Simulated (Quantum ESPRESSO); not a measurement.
# Electronic-structure run, with input and output: CO$_{2}$ (part 3 of 3)

The same run, continued: CO$_{2}$ (I-42d, 6 atoms in the cell); Kohn-Sham DFT of a periodic cell, LDA, GBRV 1.5 LDA, no spin polarisation (Quantum ESPRESSO 7.5); cutoff 612.26 eV, 9×9×9 k-mesh, fermi-dirac of 0.05 eV. The structure derives from a Materials Project entry.

Geometry of the input (Å; fractional positions):
```
-1.9747  1.9747  3.0141
1.9747  -1.9747  3.0141
1.9747  1.9747  -3.0141
O  0.8750  0.9598  0.5848
O  0.3750  0.2902  0.4152
O  0.0402  0.6250  0.9152
O  0.7098  0.1250  0.0848
C  0.0000  0.0000  0.0000
C  0.7500  0.2500  0.5000
```

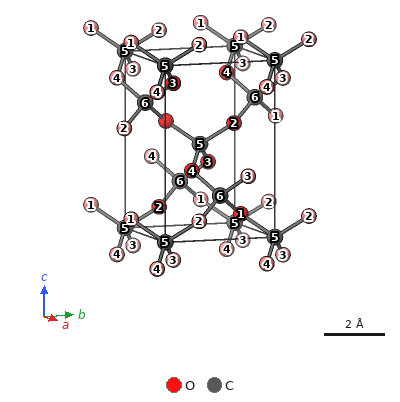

**Figure 1.** The structure (ball-and-stick view of the cell 2 times as large as that of the calculation, set on its symmetry axes, seen slightly off an axis; neighbours outside the cell are drawn fainter; atoms are numbered from 1 in the order of the input).

## Log, continued
```
   -18.0932 -15.7794 -14.0479 -13.7942  -7.8713  -4.8292  -4.1669  -3.6453
     0.6747   0.8283   1.4463   2.2157   2.6956   3.7743   4.2422   4.4834
    12.8950  13.7856  14.1000  15.0135  16.6469  17.1839  17.9977  18.7886

          k = 0.1191-0.2382 0.3902 (  1615 PWs)   bands (ev):

   -18.1835 -15.5680 -14.0907 -13.8718  -7.7600  -4.9092  -4.1344  -3.7824
     0.6805   0.9499   1.5699   2.0655   2.8157   3.7285   4.2522   4.3180
    13.1499  13.5179  14.0525  14.9583  16.3634  17.2401  18.1580  18.8454

          k =-0.0000 0.5955-0.2341 (  1616 PWs)   bands (ev):

   -17.9604 -15.9911 -14.0677 -13.7565  -7.8241  -4.8724  -4.2231  -3.4338
     0.3326   0.8104   1.5788   2.4715   2.6754   3.6045   4.2761   4.5726
    12.6558  14.0396  14.2319  14.9933  16.7520  17.1694  18.0143  18.7779

          k =-0.9528-0.3573-0.2341 (  1617 PWs)   bands (ev):

   -17.8670 -16.0631 -14.1158 -13.8737  -7.4915  -5.0477  -4.0143  -3.5433
     0.3646   0.8168   1.4351   2.1911   2.8382   3.8030   4.3146   4.4172
    12.8895  13.7030  14.2321  15.0277  16.6135  17.0650  18.3602  18.7800

          k =-0.8337-0.2382-0.2341 (  1622 PWs)   bands (ev):

   -17.8371 -16.0653 -14.1557 -13.9227  -7.2980  -5.2224  -3.8450  -3.6418
     0.3438   0.8502   1.3580   2.1574   3.0065   3.7346   4.3485   4.3581
    13.2164  13.4115  14.2113  14.9007  16.4840  17.0359  18.5987  18.8895

          k =-0.0000 0.4764-0.1561 (  1621 PWs)   bands (ev):

   -18.1917 -15.6430 -14.0591 -13.6620  -8.1028  -4.9526  -4.5074  -3.2975
     0.0518   1.2657   1.9316   2.4016   2.9187   3.5052   4.1049   4.4986
    12.4922  14.1424  14.2415  14.9112  16.4894  17.4329  17.8351  18.8947

          k = 0.1191 0.5955-0.1561 (  1614 PWs)   bands (ev):

   -17.8582 -16.0854 -14.1182 -13.8154  -7.5746  -5.1989  -4.1119  -3.3025
     0.0632   0.8361   1.7432   2.3530   2.8934   3.7721   4.2179   4.4538
    12.6159  13.9101  14.3598  15.0453  16.4941  17.2052  18.3130  18.8277

          k =-0.8337-0.3573-0.1561 (  1613 PWs)   bands (ev):

   -17.5445 -16.4383 -14.1558 -13.9473  -7.0586  -5.5831  -3.7091  -3.4175
     0.0374   0.7329   1.4403   2.1649   3.2747   3.8548   4.2989   4.3803
    13.0402  13.5662  14.3010  14.8858  16.4324  16.9064  18.7007  18.9136

          k =-0.0000 0.3573-0.0780 (  1625 PWs)   bands (ev):

   -18.5375 -15.0357 -14.0133 -13.5270  -8.6329  -5.0126  -4.7883  -3.3303
    -0.0541   1.8340   2.1774   2.3908   3.0838   3.6714   3.9007   4.2351
    12.4192  13.9819  14.1688  14.7155  16.4738  17.0016  17.9812  19.0547

          k = 0.1191 0.4764-0.0780 (  1614 PWs)   bands (ev):

   -18.1675 -15.6414 -14.0852 -13.6979  -7.9915  -5.3162  -4.3141  -3.1977
    -0.1387   1.3573   2.0852   2.3616   2.9892   3.7130   4.0202   4.3635
    12.4766  13.9561  14.4496  14.9285  16.3477  17.3469  17.9263  19.0139

          k = 0.2382 0.5955-0.0780 (  1615 PWs)   bands (ev):

   -17.6596 -16.3059 -14.1232 -13.8951  -7.2552  -5.7848  -3.7605  -3.1874
    -0.1240   0.7433   1.7918   2.1891   3.3678   3.9684   4.1359   4.3534
    12.8207  13.7354  14.4277  14.9302  16.2438  16.9210  18.5864  18.8372

          k =-0.7146-0.3573-0.0780 (  1621 PWs)   bands (ev):

   -17.1984 -16.8200 -14.1084 -14.0053  -6.7380  -6.1881  -3.4021  -3.3382
     0.0190   0.4052   1.6496   2.0363   3.7327   3.9238   4.2649   4.3002
    13.2994  13.4263  14.3697  14.6857  16.3215  16.5673  18.9831  19.0722

          k =-0.0000 0.2382-0.0000 (  1610 PWs)   bands (ev):

   -18.8098 -14.4629 -13.9509 -13.3867  -9.2045  -5.0184  -4.9429  -3.4918
     0.0260   1.5044   2.3340   3.0249   3.2550   3.8082   3.8774   3.9514
    12.3362  13.7959  14.0155  14.3271  16.6911  16.7586  17.9281  19.3065

          k = 0.1191 0.3573-0.0000 (  1621 PWs)   bands (ev):

   -18.5019 -15.0855 -14.0210 -13.5519  -8.5624  -5.3394  -4.5132  -3.2631
    -0.1648   1.8952   2.1741   2.4516   3.1296   3.7514   3.8372   4.1691
    12.4483  13.8639  14.3874  14.6485  16.4725  17.0430  17.7474  19.2015

          k = 0.2382 0.4764-0.0000 (  1622 PWs)   bands (ev):

   -18.0124 -15.8496 -14.0779 -13.7714  -7.7651  -5.7820  -3.9271  -3.0949
    -0.2885   1.2627   1.9633   2.3693   3.3094   3.8511   3.9873   4.3196
    12.7008  13.7764  14.5000  14.9452  16.1909  17.0102  18.0955  18.6552

          k = 0.3573 0.5955-0.0000 (  1619 PWs)   bands (ev):

   -17.3756 -16.6365 -14.0672 -13.9612  -6.9821  -6.3159  -3.4223  -3.1334
    -0.0973   0.4704   1.8577   2.0634   3.7970   4.0482   4.1704   4.2499
    13.1743  13.6072  14.4087  14.6791  16.1653  16.4794  18.7477  19.0581

          k = 0.4764 0.4764 0.3121 (  1632 PWs)   bands (ev):

   -17.3048 -16.7164 -14.0670 -13.9346  -6.9817  -6.3062  -3.5537  -3.3776
     0.1809   0.2477   2.2163   2.5120   3.7657   3.8517   4.1183   4.1700
    13.3652  13.5842  13.9645  14.1221  16.8047  17.1965  18.6274  18.6960

          k = 0.0000 0.0000 0.3121 (  1612 PWs)   bands (ev):

   -18.6089 -14.6199 -14.0097 -14.0097  -8.3214  -4.5168  -4.5168  -4.2357
     0.5546   1.4828   1.7018   2.8682   2.8682   3.1777   4.1183   4.1183
    13.2266  13.6752  13.6752  14.6882  15.8642  17.5584  17.8583  19.0819

          k =-0.0000-0.1191 0.3902 (  1603 PWs)   bands (ev):

   -18.3386 -15.2340 -14.0570 -14.0096  -7.7748  -4.6245  -4.2894  -4.0989
     0.7086   1.5109   1.5770   2.0917   2.6302   3.2552   4.2620   4.2955
    13.4051  13.5810  13.8378  14.9974  15.9209  17.3147  18.1291  18.8621

          k = 0.0000-0.2382 0.4682 (  1604 PWs)   bands (ev):

   -17.9859 -15.8563 -14.1056 -13.9905  -7.3458  -4.8379  -4.1391  -3.7625
     0.8363   0.9635   1.4014   1.8463   2.5929   3.5255   4.3642   4.4242
    13.0874  13.5703  14.2381  15.1726  16.2873  17.1137  18.3236  18.8047

          k = 0.1191-0.1191 0.4682 (  1597 PWs)   bands (ev):

   -18.0333 -15.7559 -14.1216 -14.0360  -7.2593  -4.8702  -4.0234  -3.9411
     0.8864   1.1532   1.3801   1.9337   2.5238   3.1743   4.4037   4.4272
    13.3916  13.4136  14.2181  15.1189  16.0622  17.0646  18.4637  18.7564

          k =-0.0000 0.7146-0.1561 (  1612 PWs)   bands (ev):

   -17.7401 -16.2170 -14.1499 -13.9312  -7.2244  -4.9602  -4.1917  -3.4461
     0.3291   0.7736   1.5616   2.0885   2.6164   3.7869   4.3169   4.4503
    12.6823  13.7323  14.4683  15.2552  16.5191  17.1128  18.3865  18.6652

          k =-0.9528-0.2382-0.1561 (  1608 PWs)   bands (ev):

   -17.6741 -16.2676 -14.1625 -14.0371  -6.8822  -5.1826  -3.9154  -3.6357
     0.5212   0.9135   1.3118   1.9028   2.7056   3.4096   4.4344   4.5058
    13.0571  13.4678  14.5114  15.1860  16.3079  16.9016  18.5569  18.6929

          k =-0.0000 0.5955-0.0780 (  1608 PWs)   bands (ev):

   -17.8876 -16.0302 -14.1539 -13.8210  -7.5018  -5.0101  -4.4098  -3.2452
     0.0084   0.9062   1.9407   2.4347   2.5359   3.8871   4.1990   4.3441
    12.4039  13.9487  14.5127  15.1914  16.4148  17.4415  18.2454  18.9900

          k = 0.1191 0.7146-0.0780 (  1609 PWs)   bands (ev):

   -17.5376 -16.4444 -14.1846 -13.9770  -6.9010  -5.3597  -3.9836  -3.3584
     0.1401   0.6841   1.6544   1.9803   2.8761   3.7765   4.2854   4.4758
    12.6919  13.6581  14.6219  15.2109  16.3454  17.0282  18.5370  18.7901

          k =-0.8337-0.2382-0.0780 (  1611 PWs)   bands (ev):

   -17.3051 -16.6953 -14.1598 -14.0796  -6.4842  -5.7226  -3.6166  -3.5663
     0.2607   0.6123   1.4464   1.8437   3.1710   3.4691   4.4679   4.4692
    13.1968  13.2602  14.6682  15.0203  16.3864  16.6567  18.7338  18.8588

          k =-0.0000 0.4764-0.0000 (  1616 PWs)   bands (ev):

   -18.2352 -15.5329 -14.0976 -13.6723  -8.0600  -5.0171  -4.6573  -3.2070
    -0.1240   1.4977   2.2510   2.2627   2.8070   3.7383   4.0755   4.2598
    12.3361  14.0879  14.4249  14.9130  16.4289  17.2685  18.2055  18.8327

          k = 0.1191 0.5955-0.0000 (  1613 PWs)   bands (ev):

   -17.8200 -16.1038 -14.1587 -13.8541  -7.3752  -5.3594  -4.1474  -3.2026
    -0.0851   0.8903   2.0136   2.1183   2.9212   4.0012   4.1045   4.3266
    12.4847  13.8614  14.5640  15.1521  16.2929  17.2764  18.4249  18.8766

          k = 0.2382 0.7146-0.0000 (  1611 PWs)   bands (ev):

   -17.2960 -16.7089 -14.1444 -14.0332  -6.6307  -5.9328  -3.6357  -3.3286
     0.0894   0.4624   1.7234   1.8241   3.3968   3.8092   4.3040   4.4170
    12.9747  13.5141  14.6308  14.8908  16.3117  16.7016  18.7623  19.0894

          k =-0.0000-0.0000 0.4682 (  1628 PWs)   bands (ev):

   -18.1028 -15.6268 -14.1009 -14.1009  -7.2335  -4.7399  -4.0854  -4.0854
     0.8611   1.4665   1.6614   2.3015   2.3015   2.3362   4.4280   4.4280
    13.5290  13.5290  14.1600  15.1501  15.7454  16.9931  18.5014  18.8156

          k = 0.0000-0.1191 0.5462 (  1617 PWs)   bands (ev):

   -17.7569 -16.1504 -14.1463 -14.1118  -6.7450  -5.0659  -3.9385  -3.8141
     0.9671   1.2474   1.4726   1.6836   2.2714   2.6956   4.5225   4.5614
    13.2981  13.4657  14.5845  15.3015  15.8905  16.7377  18.6141  18.6933

          k =-0.0000 0.8337-0.0780 (  1612 PWs)   bands (ev):

   -17.4294 -16.5639 -14.1996 -14.0672  -6.5124  -5.3003  -3.9712  -3.5305
     0.4911   0.8830   1.5280   1.7813   2.4540   3.2040   4.4609   4.6136
    12.8846  13.5278  14.8208  15.3612  16.1826  16.7541  18.4808  18.6272

          k =-0.9528-0.1191-0.0780 (  1622 PWs)   bands (ev):

   -17.3869 -16.6100 -14.1648 -14.1389  -6.2868  -5.4550  -3.7442  -3.7294
     0.8669   0.9232   1.3901   1.6937   2.4474   2.7210   4.5973   4.6044
    13.2824  13.2836  14.9044  15.2997  16.0543  16.4905  18.5979  18.6269

          k =-0.0000 0.7146-0.0000 (  1598 PWs)   bands (ev):

   -17.5337 -16.4486 -14.2147 -13.9677  -6.8483  -5.1994  -4.1715  -3.3291
     0.1455   0.6903   1.7915   2.0526   2.5640   3.7525   4.2461   4.5161
    12.5357  13.7052  14.7390  15.3736  16.2934  17.1699  18.3892  18.7790

          k = 0.1191 0.8337-0.0000 (  1622 PWs)   bands (ev):

   -17.1911 -16.8222 -14.1926 -14.0948  -6.2507  -5.6406  -3.8161  -3.5148
     0.4200   0.7040   1.5962   1.6653   2.7584   3.2046   4.4837   4.6009
    12.9496  13.4278  14.9390  15.2054  16.2641  16.6166  18.5496  18.7166

          k = 0.0000 0.0000 0.6242 (  1624 PWs)   bands (ev):

   -17.4183 -16.5806 -14.1587 -14.1587  -6.2283  -5.3936  -3.7702  -3.7702
     1.1416   1.5236   1.5341   1.7552   1.9008   1.9008   4.6476   4.6476
    13.3904  13.3904  14.9615  15.3740  15.7711  16.2953  18.6658  18.6658

          k =-0.0000 0.9528-0.0000 (  1624 PWs)   bands (ev):

   -17.0762 -16.9519 -14.1842 -14.1433  -5.9358  -5.6879  -3.7820  -3.6539
     0.9000   1.2341   1.3864   1.6692   2.1237   2.4371   4.6250   4.6774
    13.1987  13.4068  15.1590  15.2763  16.0381  16.1946  18.5616  18.6469

     the Fermi energy is    10.0962 ev

!    total energy              =    -152.05790712 Ry
     estimated scf accuracy    <          1.2E-10 Ry
     smearing contrib. (-TS)   =       0.00000000 Ry
     internal energy E=F+TS    =    -152.05790712 Ry

     The total energy is F=E-TS. E is the sum of the following terms:
     one-electron contribution =     -49.41964180 Ry
     hartree contribution      =      43.01423906 Ry
     xc contribution           =     -35.95506853 Ry
     ewald contribution        =    -109.69743584 Ry

     convergence has been achieved in   9 iterations

     Forces acting on atoms (cartesian axes, Ry/au):

     atom    1 type  1   force =     0.01598571    0.00000000    0.00000000
     atom    2 type  1   force =    -0.01598571   -0.00000000   -0.00000000
     atom    3 type  1   force =    -0.00000000   -0.01598571   -0.00000000
     atom    4 type  1   force =    -0.00000000    0.01598571   -0.00000000
     atom    5 type  2   force =     0.00000000    0.00000000    0.00000000
     atom    6 type  2   force =     0.00000000    0.00000000    0.00000000

     Total force =     0.031971     Total SCF correction =     0.000028

     Computing stress (Cartesian axis) and pressure

          total   stress  (Ry/bohr**3)                   (kbar)     P=     -122.92
  -0.00081443   0.00000000   0.00000000         -119.81        0.00        0.00
   0.00000000  -0.00081443   0.00000000            0.00     -119.81        0.00
   0.00000000   0.00000000  -0.00087798            0.00        0.00     -129.16

=------------------------------------------------------------------------------=
   JOB DONE.
=------------------------------------------------------------------------------=
```

## Key numbers

| quantity | value |
| --- | --- |
| outcome | converged |
| space group (tolerance 0.01 Å) | I-42d (122) |
| electrons treated | 32 |
| free energy | −2068.8532 eV |
| Fermi energy of the self-consistent step | 10.096 eV |
| gap on the k-point mesh | 7.47 eV |
| gap on the band path | 7.46 eV |
| pressure | −12.29 GPa |
| largest force (length of the vector) | 0.411 eV/Å |
| hardware | 2 threads of Intel Xeon (Granite Rapids), 32 GiB of memory available, shared host |
| wall time | 25 s (CPU time 49 s) |
| peak memory | 0.22 GiB |

## Notes

The cell is under a tension of 12.3 GPa at this level, so it is not at its volume of zero pressure.
